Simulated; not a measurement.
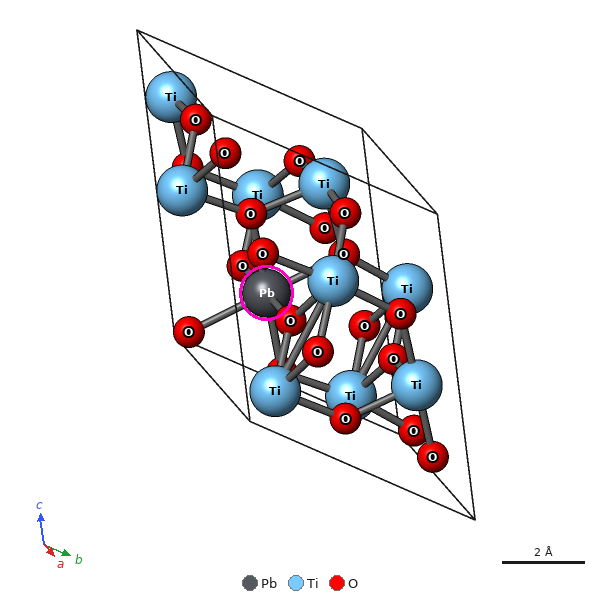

Shown here is a ball-and-stick view of the crystal, taken from a general direction. The supercell is drawn as a box. The host is TiO₂, in a cell of 24 sites, and the cell is neutral. A ring marks the defect's site.

Spot the defect.

Lead on a titanium site (a substitutional impurity). It is bonded to six O in a distorted octahedral arrangement at about 2.1 Å. Some metal-metal contacts may not be counted.

The atoms were relaxed in the host's cell with the program, DFT PBE+U, scalar-relativistic, plane waves, PAW.

Time and hardware: the PBE+U relaxation behind this took 23 s of wall time on 4 threads of Intel Xeon at 2.6 GHz (Ice Lake). Shared machine; development build.
